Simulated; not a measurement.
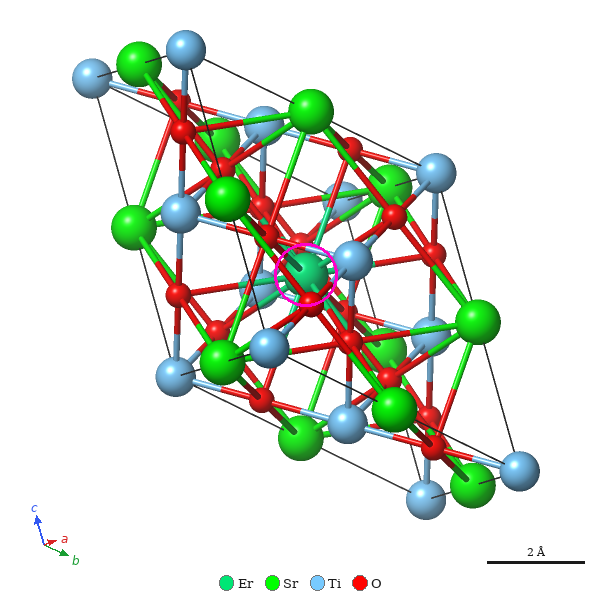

The crystal in a ball-and-stick representation, seen from a general direction. One supercell is framed, with atoms on its boundary repeated. The host is SrTiO3, in a cell of 20 sites, and the cell is neutral. A ring marks the defect's site.

Q: Identify the point defect.

A: Erbium on a strontium site (a substitutional impurity). It is bonded to twelve O in a cuboctahedral arrangement at about 2.8 Å.

The atoms were relaxed in the host's cell with DFT PBE+U, scalar-relativistic, plane waves, PAW.

Cost: the PBE+U relaxation behind this (20 atoms in its input) needed 8.2 s of wall time on 8 threads of Intel Xeon 6975P-C (Granite Rapids), with a peak memory of 0.97 GiB. The machine was shared, and the program was a development build.
